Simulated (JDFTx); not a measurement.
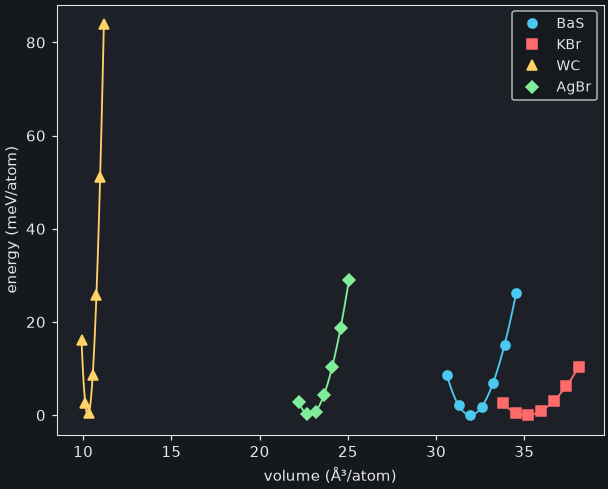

Plotted: energy against volume, with one curve for each compound, for AgBr, BaS, KBr and WC (all in space group Fm-3m (No. 225)).

Computed with JDFTx 1.7.0 (patched build): plane-wave DFT, no spin polarisation; energies at scaled volumes of the given cell, shape and fractions fixed, counted from the fit's minimum, third-order Birch-Murnaghan fit. Level: PBEsol.

occupations Fermi–Dirac; smearing width 0.05 eV; potentials PseudoDojo SR PBEsol 0.4.1 standard.

Settings that differ: BaS: density cutoff 5660 eV, wave cutoff 707 eV, k mesh 7×7×7; KBr: density cutoff 8050 eV, wave cutoff 1010 eV, k mesh 7×7×7; WC: density cutoff 8930 eV, wave cutoff 1120 eV, k mesh 10×10×10; AgBr: density cutoff 8930 eV, wave cutoff 1120 eV, k mesh 8×8×8.

Order the curves by fitted equilibrium volume, smallest first.

WC 10.267, AgBr 22.838, BaS 31.945, KBr 35.106 Å³/atom.

Order the curves by fitted bulk modulus, smallest first.

KBr 15.4, BaS 46.1, AgBr 52.4, WC 389.4 GPa.

Note: this release of the barium file is off (BaS).

The computed values:

BaS:
| volume (Å³/atom) | energy (meV/atom) |
| --- | --- |
| 30.62 | 8.53 |
| 31.27 | 2.12 |
| 31.92 | 0.00 |
| 32.58 | 1.73 |
| 33.23 | 6.90 |
| 33.88 | 15.13 |
| 34.53 | 26.11 |

KBr:
| volume (Å³/atom) | energy (meV/atom) |
| --- | --- |
| 33.78 | 2.60 |
| 34.50 | 0.52 |
| 35.22 | 0.02 |
| 35.94 | 0.90 |
| 36.66 | 3.01 |
| 37.37 | 6.22 |
| 38.09 | 10.38 |

WC:
| volume (Å³/atom) | energy (meV/atom) |
| --- | --- |
| 9.91 | 16.07 |
| 10.12 | 2.60 |
| 10.33 | 0.49 |
| 10.54 | 8.56 |
| 10.75 | 25.78 |
| 10.96 | 51.18 |
| 11.17 | 83.93 |

AgBr:
| volume (Å³/atom) | energy (meV/atom) |
| --- | --- |
| 22.23 | 2.86 |
| 22.70 | 0.14 |
| 23.17 | 0.77 |
| 23.64 | 4.31 |
| 24.12 | 10.42 |
| 24.59 | 18.76 |
| 25.06 | 29.05 |
